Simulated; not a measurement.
# ZrS3 (P2_1/m): notebook

The runs below take ZrS3 through single point, equation of state, with PBEsol.

Everything below comes from runs of the program. Logs are shortened: lines on timing, memory, paths and dates and some standing lists are left out, and cuts for length are marked.

## Step 1: Starting point

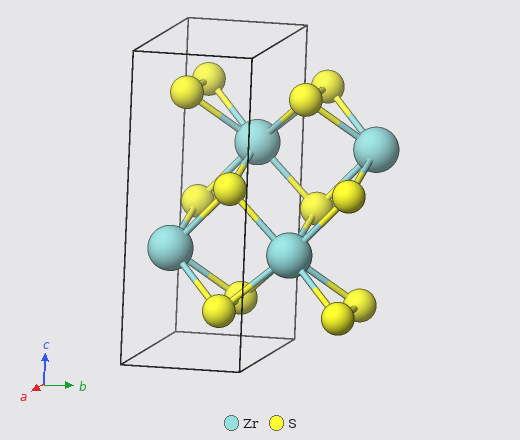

The structure, seen slightly off an axis (zirconium light teal, sulfur yellow).

The cell comes from a database or a generator and needn't be the stable form of this composition.

## Step 2: Single point, PBEsol, 20.27 Å³/atom (volume scaled by 0.94)

The input, input.yaml:

```yaml
crystal:
  lattice:
    - [5.0727712584, 0.0, 0.0]
    - [0.0, 3.5770807912, 0.0]
    - [-1.1639615127, 0.0, 8.9346248467]
  atoms:
    - { symbol: Zr, position: [0.71524155, 0.25, 0.34821327] }
    - { symbol: Zr, position: [0.28475845, 0.75, 0.65178673] }
    - { symbol: S, position: [0.47661566, 0.75, 0.17618738] }
    - { symbol: S, position: [0.52338434, 0.25, 0.82381262] }
    - { symbol: S, position: [0.76213642, 0.75, 0.55279375] }
    - { symbol: S, position: [0.23786358, 0.25, 0.44720625] }
    - { symbol: S, position: [0.12573562, 0.25, 0.82409441] }
    - { symbol: S, position: [0.87426438, 0.75, 0.17590559] }
hamiltonian:
  xc: pbesol
  pseudopotentials: { kind: paw }
kpoints:
  mp_grid: { grid: [5, 7, 3] }
scf:
  occupations: { method: fermi_dirac, width: 0.05 }
output:
  forces: true
  stress: true
  eigenvalues: true
  write_density: true
  write_potential: true
  elf: true
  volumetric_format: npy
```

Potentials or basis: built-in PAW.

Launch:

```sh
$ dft run input.yaml --threads 4 --pin off --max-ram 11264MiB --backend cpu --events-out ev --progress --plain --runs-dir out
```

Standard output:

```text
Warning: RAYON_NUM_THREADS=4 ignored (pool sized by the plan → 4); use --threads N
Engine: dft, x86_64-unknown-linux-gnu
Pseudopotentials: kind: paw
Pseudopotential: Zr, paw, valence charge 12, recommended cutoff 420 eV (normal), Zr.paw
Pseudopotential: S, paw, valence charge 6, recommended cutoff 420 eV (normal), S.paw
Functional definition: PBEsol
  exchange = pbesol_x
  correlation = pbesol_c
Crystal: 8 atoms, lattice volume = 162.125 Å³
Basis set: ecut = 420 eV, 3159 PW (Γ), exchange–correlation on 72×48×128 points (8 copies of the dense FFT grid, shifted against one another)
Bands: 38, of which v1, the nominal top of the filled ones, is band 30 counted from 1 (29 counted from 0)
Symmetry: 4 space group operations
Space group: P21/m (ITA 11), of the structure as read, at distance tolerance 5.5e-5 Å
k-points: 32 of 105
Non-local potential: Zr, projectors of the file, l = 0: 3, l = 1: 2, l = 2: 2, l = 3: 2
Non-local potential: S, projectors of the file, l = 0: 2, l = 1: 2, l = 2: 2
PAW form: soft (Blöchl's): semilocal exchange-correlation on the pseudo side does not see the compensation charge
PAW frozen core: Zr, regenerated for the run's functional, and the local potential with it (the file was generated under x = pbe(κ = 0.804, μ = 0.2195149727645171), c = pbe(β = 0.06672455060314922))
PAW frozen core: S, regenerated for the run's functional, and the local potential with it (the file was generated under x = pbe(κ = 0.804, μ = 0.2195149727645171), c = pbe(β = 0.06672455060314922))
PAW one-centre angular grid: Zr, 590 points (default); XC on 64 Gauss nodes
PAW one-centre angular grid: S, 110 points (default); XC on 64 Gauss nodes
Initial density: superposition of atomic densities (neutral atoms: chi_scale 0, normalization atom), corrected by the library's trained network
Initial wavefunctions: pseudopotential atomic-orbital guess
Functional: x = pbesol(κ = 0.804, μ = 0.12345679012345678), c = pbesol(β = 0.046)
SCF iter   1: F=—  HF=-13576.914055 eV  |F-HF|=—  |Δ(HF+E_count)|=         —  Δρ=7.45e-3  dr2=2.46e-1  ethr=1.77e-3  ⟨swp⟩=6.0  Hψ=5320  notcnv=0  defer=1
preconditioner: auto → Resta (q_TF=auto, 2.312 Å⁻¹)  ε∞=6.0  [insulator: Δε(μ)=0.909 eV  Ē_g=8.652 eV  σ=0.050 eV  W_gap=1.00  n_scr=36 (ndim 8)  ℏωp=19.3 eV  f_vac=0.014  D(μ)=0.00/eV (n_scr^D=0)  ε∞_Penn≈6.0]
SCF iter   2: F=—  HF=-13576.879074 eV  |F-HF|=—  |Δ(HF+E_count)|=   3.50e-2  Δρ=2.75e-3  dr2=1.27e-2  ethr=4.10e-4  ⟨swp⟩=2.5  Hψ=1685  notcnv=0  defer=70
SCF iter   3: F=—  HF=-13576.879067 eV  |F-HF|=—  |Δ(HF+E_count)|=   7.29e-6  Δρ=1.39e-3  dr2=3.21e-3  ethr=2.12e-5  ⟨swp⟩=2.4  Hψ=1646  notcnv=0  defer=70
SCF iter   4: F=—  HF=-13576.879186 eV  |F-HF|=—  |Δ(HF+E_count)|=   1.19e-4  Δρ=2.09e-4  dr2=1.07e-4  ethr=5.34e-6  ⟨swp⟩=2.0  Hψ=1786  notcnv=0  defer=70
SCF iter   5: F=—  HF=-13576.879199 eV  |F-HF|=—  |Δ(HF+E_count)|=   1.35e-5  Δρ=7.79e-5  dr2=1.09e-5  ethr=1.78e-7  ⟨swp⟩=2.3  Hψ=1752  notcnv=0  defer=70
SCF iter   6: F=—  HF=-13576.879368 eV  |F-HF|=—  |Δ(HF+E_count)|=   1.69e-4  Δρ=1.76e-5  dr2=7.42e-7  ethr=1.82e-8  ⟨swp⟩=2.0  Hψ=1773  notcnv=0  defer=70
SCF iter   7: F=-13576.879369 eV  HF=-13576.879369 eV  |F-HF|=2.79e-8  |Δ(HF+E_count)|=   2.97e-7  Δρ=4.49e-6  dr2=5.53e-8  ethr=1.67e-10  ⟨swp⟩=14.6  Hψ=9364  notcnv=0
SCF 1 converged in 7 iterations: F = -13576.879369 eV  dr2 = 5.53e-8
SCF converged after 7 iterations
Free energy (F): -13576.879369 eV
Harris-Foulkes:  -13576.879369 eV  (|F-HF|=2.79e-8)
Internal energy: -13576.879364 eV  (E = F + TS)
E sigma→0 (E₀):  -13576.879366 eV
Entropy (-TS):   -0.000005 eV (-0.001 meV/atom)
Fermi energy:    8.245716 eV
--- Per-component energies (eV) ---
  E_band       = -284.164990
  E_kinetic    = 1317.526528
  E_local      = -3089.787988  (includes V_loc(G=0)·N_el)
  E_nonlocal   = 332.616105
  E_hartree    = 1129.816957
  E_xc         = -903.354847
  E_vxc        = -912.315108  (∫ρ·V_xc dr)
  E_paw        = -9304.412042  (= ΣΔE_a)
  E_vpaw       = -191.836724  (= ΣTr[D̂ρ^β])
  E_aug_tail   = 0.000055  (compensation charges beyond the density's cutoff)
  E_ewald      = -3059.987268
  E_core_change = 0.703137  (= ΣΔE_core)
  E_smearing   = -0.000005  (= −TS)
  E_closure    = 0.000000  (closes the sum)
  Σ components = -13576.879369   (vs F -13576.879369, Δ=0.00e0)
--- Forces (eV/Å), atoms counted from 1 ---
  atom   1  Zr     0.00382514    -0.00000000     0.11136554
  atom   2  Zr    -0.00382514     0.00000000    -0.11136554
  atom   3  S     -1.16416733     0.00000000    -0.26870161
  atom   4  S      1.16416733    -0.00000000     0.26870161
  atom   5  S     -0.00069347    -0.00000000     0.40184373
  atom   6  S      0.00069347     0.00000000    -0.40184373
  atom   7  S     -1.16303302    -0.00000000     0.25851233
  atom   8  S      1.16303302     0.00000000    -0.25851233
  max |Σ_I F_I| component: 5.55e-17 eV/Å
--- Stress (GPa, compression-positive) ---
        5.182153      -0.000000       0.033406
       -0.000000       3.149289      -0.000000
        0.033406      -0.000000       3.112223
  P = ⅓ Tr σ = 3.8146 GPa (38.146 kbar)
--- Band table (eV; the first three rows and the last of 32) ---
  k-point 0: bands = ["-40.5758", "-40.5713", "-18.8628", "-18.8056", "-18.6722", "-18.6579", "-18.5933", "-18.5546", "-7.6416", "-7.3690", "-4.8159", "-3.6331", "-2.2331", "-2.2066", "1.7480", "2.0528", "2.9528", "3.1412", "3.2118", "3.9632", "4.1390", "5.2617", "5.6937", "6.6708", "7.2106", "7.2616", "7.2859", "7.3660", "7.6051", "7.7014", "8.7969", "9.2244", "11.2310", "11.2916", "11.7194", "11.9282", "12.0917", "12.1054"]
  k-point 1: bands = ["-40.5758", "-40.5713", "-18.8626", "-18.8058", "-18.6722", "-18.6579", "-18.5933", "-18.5546", "-7.5844", "-7.4361", "-4.7991", "-3.6332", "-2.2369", "-2.2027", "1.8521", "2.0730", "2.3216", "3.2081", "3.7534", "3.9928", "4.0971", "5.4055", "5.7326", "6.3794", "7.1414", "7.2190", "7.3557", "7.4096", "7.5607", "7.6801", "8.7087", "9.3306", "11.2176", "11.3092", "11.6178", "11.9300", "11.9669", "12.0758"]
  k-point 2: bands = ["-40.5727", "-40.5687", "-18.8472", "-18.8021", "-18.7215", "-18.7157", "-18.5857", "-18.5508", "-7.5484", "-7.3195", "-4.7598", "-3.6268", "-2.1931", "-2.1701", "1.8764", "2.0102", "3.1123", "3.1317", "3.3273", "3.8142", "4.1425", "5.1357", "5.2032", "6.5945", "6.7618", "6.8034", "6.9550", "7.2615", "7.3252", "7.3883", "9.3913", "9.7715", "11.2648", "11.4701", "11.6987", "11.7046", "11.7451", "12.0102"]
  k-point 31: bands = ["-40.5591", "-40.5587", "-18.9464", "-18.9447", "-18.7696", "-18.7646", "-18.5547", "-18.5520", "-7.0714", "-7.0393", "-3.9138", "-3.7880", "-2.8074", "-2.7820", "2.4899", "2.6403", "3.5778", "3.7017", "4.1890", "4.2932", "4.3591", "4.4276", "4.6311", "4.6983", "5.7455", "5.8489", "6.0900", "6.3022", "6.7388", "6.8045", "9.9308", "10.0272", "10.8630", "11.0849", "11.2594", "11.2916", "11.8748", "12.1631"]
```

Run time: 2.3 s. Hardware: 4 threads of Intel Xeon 6975P-C (Granite Rapids), shared host; peak memory 0.61 GiB.

What came out:

```
Free energy            : -13576.8794 eV
Pressure               : 3.8 GPa
Largest force          : 1.195 eV/Å
Band gap on the k mesh : 0.97 eV, indirect (least direct gap 1.03 eV)
```

Caveat: odd divisions of the mesh miss points on the zone boundary, where band edges often lie, so the gap on the mesh can be too wide; this functional lacks dispersion, which binds the layers, so the pressure and a relaxed spacing across them are unreliable; the PAW data sets come from PBE, with cores solved anew for the run's functional, which leaves a small shift of forces and pressure.

## Step 3: Single point, PBEsol, 20.70 Å³/atom (volume scaled by 0.96)

input.yaml, as its differences from that of step 2:

```diff
@@ -2,5 +2,5 @@
   lattice:
-    - [5.0727712584, 0.0, 0.0]
-    - [0.0, 3.5770807912, 0.0]
-    - [-1.1639615127, 0.0, 8.9346248467]
+    - [5.1084961767, 0.0, 0.0]
+    - [0.0, 3.602272331, 0.0]
+    - [-1.1721586948, 0.0, 8.9975468131]
   atoms:
```

Potentials or basis: built-in PAW.

Launch:

```sh
$ dft run input.yaml --threads 4 --pin off --max-ram 11264MiB --backend cpu --events-out ev --progress --plain --runs-dir out
```

Run time: 2.5 s. Hardware: 4 threads of Intel Xeon 6975P-C (Granite Rapids), shared host; peak memory 0.62 GiB.

It converged, with:

```
Free energy            : -13576.9364 eV
Pressure               : 1.5 GPa
Largest force          : 0.844 eV/Å
Band gap on the k mesh : 1.00 eV, indirect (least direct gap 1.06 eV)
```

Caveat: odd divisions of the mesh miss points on the zone boundary, where band edges often lie, so the gap on the mesh can be too wide; this functional lacks dispersion, which binds the layers, so the pressure and a relaxed spacing across them are unreliable; the PAW data sets come from PBE, with cores solved anew for the run's functional, which leaves a small shift of forces and pressure.

## Step 4: Single point, PBEsol, 21.13 Å³/atom (volume scaled by 0.98)

input.yaml, as its differences from that of step 3:

```diff
@@ -2,5 +2,5 @@
   lattice:
-    - [5.1084961767, 0.0, 0.0]
-    - [0.0, 3.602272331, 0.0]
-    - [-1.1721586948, 0.0, 8.9975468131]
+    - [5.1437282982, 0.0, 0.0]
+    - [0.0, 3.6271163735, 0.0]
+    - [-1.1802428034, 0.0, 9.059600821]
   atoms:
@@ -25,5 +25 @@
   eigenvalues: true
-  write_density: true
-  write_potential: true
-  elf: true
-  volumetric_format: npy
```

Launch:

```sh
$ dft run input.yaml --threads 4 --pin off --max-ram 11264MiB --backend cpu --events-out ev --progress --plain --runs-dir out
```

It took 2.1 s on 4 threads of Intel Xeon 6975P-C (Granite Rapids), shared host; peak memory 0.62 GiB.

Results (log left out):

```
Free energy            : -13576.9468 eV
Pressure               : -0.5 GPa
Largest force          : 0.533 eV/Å
Band gap on the k mesh : 1.03 eV, indirect (least direct gap 1.08 eV)
```

Caveat: odd divisions of the mesh miss points on the zone boundary, where band edges often lie, so the gap on the mesh can be too wide; this functional lacks dispersion, which binds the layers, so the pressure and a relaxed spacing across them are unreliable; the PAW data sets come from PBE, with cores solved anew for the run's functional, which leaves a small shift of forces and pressure.

## Step 5: Single point, PBEsol, 21.56 Å³/atom

input.yaml, as its differences from that of step 4:

```diff
@@ -2,5 +2,5 @@
   lattice:
-    - [5.1437282982, 0.0, 0.0]
-    - [0.0, 3.6271163735, 0.0]
-    - [-1.1802428034, 0.0, 9.059600821]
+    - [5.1784842734, 0.0, 0.0]
+    - [0.0, 3.65162466, 0.0]
+    - [-1.1882176588, 0.0, 9.120816197]
   atoms:
```

Launch:

```sh
$ dft run input.yaml --threads 4 --pin off --max-ram 11264MiB --backend cpu --events-out ev --progress --plain --runs-dir out
```

Run time: 2 s. Hardware: 4 threads of Intel Xeon 6975P-C (Granite Rapids), shared host; peak memory 0.62 GiB.

It converged, with:

- Free energy: -13576.9152 eV
- Pressure: -2.4 GPa
- Largest force: 0.310 eV/Å
- Band gap on the k mesh: 1.06 eV, indirect (least direct gap 1.11 eV)

Caveat: odd divisions of the mesh miss points on the zone boundary, where band edges often lie, so the gap on the mesh can be too wide; this functional lacks dispersion, which binds the layers, so the pressure and a relaxed spacing across them are unreliable; the PAW data sets come from PBE, with cores solved anew for the run's functional, which leaves a small shift of forces and pressure.

## Step 6: Single point, PBEsol, 21.99 Å³/atom (volume scaled by 1.02)

input.yaml, as its differences from that of step 5:

```diff
@@ -2,5 +2,5 @@
   lattice:
-    - [5.1784842734, 0.0, 0.0]
-    - [0.0, 3.65162466, 0.0]
-    - [-1.1882176588, 0.0, 9.120816197]
+    - [5.2127798707, 0.0, 0.0]
+    - [0.0, 3.6758083095, 0.0]
+    - [-1.1960868792, 0.0, 9.1812207136]
   atoms:
```

Potentials or basis: built-in PAW.

Launch:

```sh
$ dft run input.yaml --threads 4 --pin off --max-ram 11264MiB --backend cpu --events-out ev --progress --plain --runs-dir out
```

Run time: 1.7 s. Hardware: 4 threads of Intel Xeon 6975P-C (Granite Rapids), shared host; peak memory 0.62 GiB.

It converged, with:

* Free energy: -13576.8457 eV
* Pressure: -4.0 GPa
* Largest force: 0.315 eV/Å
* Band gap on the k mesh: 1.08 eV, indirect (least direct gap 1.13 eV)

Caveat: odd divisions of the mesh miss points on the zone boundary, where band edges often lie, so the gap on the mesh can be too wide; this functional lacks dispersion, which binds the layers, so the pressure and a relaxed spacing across them are unreliable; the PAW data sets come from PBE, with cores solved anew for the run's functional, which leaves a small shift of forces and pressure.

## Step 7: Single point, PBEsol, 22.42 Å³/atom (volume scaled by 1.04)

input.yaml, as its differences from that of step 6:

```diff
@@ -2,5 +2,5 @@
   lattice:
-    - [5.2127798707, 0.0, 0.0]
-    - [0.0, 3.6758083095, 0.0]
-    - [-1.1960868792, 0.0, 9.1812207136]
+    - [5.2466300391, 0.0, 0.0]
+    - [0.0, 3.6996778635, 0.0]
+    - [-1.2038538948, 0.0, 9.2408407005]
   atoms:
```

Launch:

```sh
$ dft run input.yaml --threads 4 --pin off --max-ram 11264MiB --backend cpu --events-out ev --progress --plain --runs-dir out
```

Wall time 2.3 s (4 threads of Intel Xeon 6975P-C (Granite Rapids), shared host); peak memory 0.62 GiB.

Results (log left out):

| Property | Result |
| --- | --- |
| Free energy | -13576.7424 eV |
| Pressure | -5.5 GPa |
| Largest force | 0.506 eV/Å |
| Band gap on the k mesh | 1.11 eV, indirect (least direct gap 1.14 eV) |

Caveat: odd divisions of the mesh miss points on the zone boundary, where band edges often lie, so the gap on the mesh can be too wide; this functional lacks dispersion, which binds the layers, so the pressure and a relaxed spacing across them are unreliable; the PAW data sets come from PBE, with cores solved anew for the run's functional, which leaves a small shift of forces and pressure.

## Step 8: Single point, PBEsol, 22.85 Å³/atom (volume scaled by 1.06)

input.yaml, as its differences from that of step 7:

```diff
@@ -2,5 +2,5 @@
   lattice:
-    - [5.2466300391, 0.0, 0.0]
-    - [0.0, 3.6996778635, 0.0]
-    - [-1.2038538948, 0.0, 9.2408407005]
+    - [5.2800489659, 0.0, 0.0]
+    - [0.0, 3.723243326, 0.0]
+    - [-1.2115219607, 0.0, 9.2997011454]
   atoms:
```

Launch:

```sh
$ dft run input.yaml --threads 4 --pin off --max-ram 11264MiB --backend cpu --events-out ev --progress --plain --runs-dir out
```

Run time: 2.2 s. Hardware: 4 threads of Intel Xeon 6975P-C (Granite Rapids), shared host; peak memory 0.62 GiB.

It converged, with:

```
Free energy            : -13576.6084 eV
Pressure               : -6.9 GPa
Largest force          : 0.733 eV/Å
Band gap on the k mesh : 1.12 eV, indirect (least direct gap 1.16 eV)
```

Caveat: odd divisions of the mesh miss points on the zone boundary, where band edges often lie, so the gap on the mesh can be too wide; this functional lacks dispersion, which binds the layers, so the pressure and a relaxed spacing across them are unreliable; the PAW data sets come from PBE, with cores solved anew for the run's functional, which leaves a small shift of forces and pressure.

## Step 9: Equation of state, PBEsol

Potentials or basis: built-in PAW.

No new run: the results of the series are fitted here.

Results:

```
Equilibrium volume                        : 21.01 Å³/atom
Bulk modulus at fixed shape and positions : 98 GPa
Pressure derivative of the bulk modulus   : 4.2
```

Energy against volume, from the lowest point:
| volume (Å³/atom) | energy (meV/atom) |
| --- | --- |
| 20.266 | 8.43 |
| 20.697 | 1.30 |
| 21.128 | 0.00 |
| 21.559 | 3.96 |
| 21.990 | 12.63 |
| 22.422 | 25.55 |
| 22.853 | 42.29 |

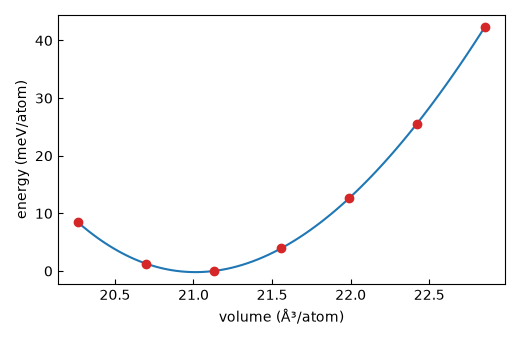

The points and the Birch-Murnaghan fit.

Caveat: the cell was scaled at fixed shape and fractional positions, which overstates the stiffness of a crystal with free parameters, most of all of layers and chains; this functional lacks dispersion, which binds the layers, so the pressure and a relaxed spacing across them are unreliable.
